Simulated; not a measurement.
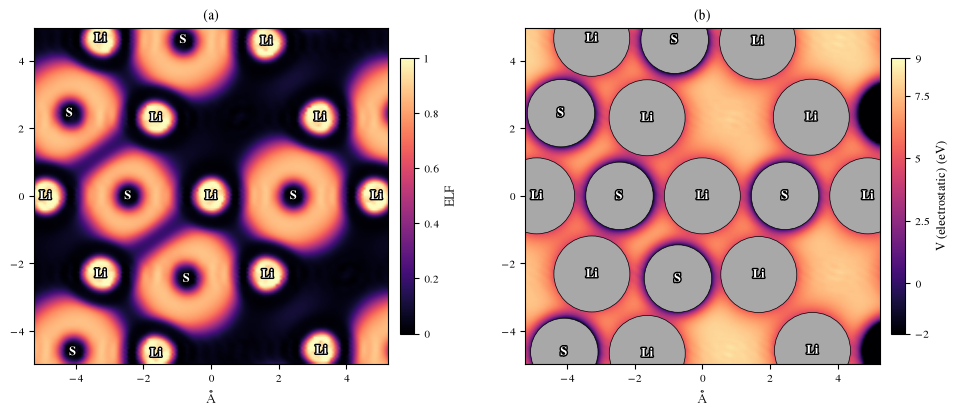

Figure 1: Li$_{32}$S$_{17}$ (cell with a defect). (a) electron localisation function; (b) electrostatic potential (local pseudopotential plus Hartree) felt by an electron on the (011̄) plane of the calculation cell. Grey discs cover the atomic cores in the potential map.

Level of theory: DFT PBEsol, scalar-relativistic, plane waves, PAW.

Core electrons are frozen (PAW), and the valence fields are smoothed inside the atomic spheres.

Li$_{32}$S$_{17}$ (cell with a defect), 49 atoms, a = 9.79 Å, b = 9.79 Å, c = 9.79 Å, α = 109.47°, β = 109.47°, γ = 109.47°.

> What do the fields say about this system?

The section cuts through Li and S sites. Li–S (2.39 Å): the ELF peaks at about 0.85 in the valence shell of S, 0.9 Å from its nucleus, and is about 0.80 at the midpoint. Li–S (2.45 Å): the ELF peaks at about 0.90 in the valence shell of S, 0.8 Å from its nucleus, and is about 0.85 at the midpoint. Li–S (2.55 Å): the ELF peaks at about 0.90 in the valence shell of S, 0.9 Å from its nucleus, and is about 0.80 at the midpoint. The features right at Li lie inside the PAW spheres, where the map follows smoothed inner orbitals and isn't to be read closely. Outside the cores the potential energy rises away from the atoms and is highest about 2.3 Å from the nearest atoms; its zero is arbitrary.

The PBEsol relaxation behind this (49 atoms in its input) took 15 s on 4 threads of Intel Xeon 6975P-C (Granite Rapids), with a peak memory of 1.7 GiB. Command: `dft run input.yaml --threads 4 --pin off --max-ram 6144MiB --backend cpu --events-out ev --progress --plain --runs-dir out`. The host was shared, and the program was a development build.
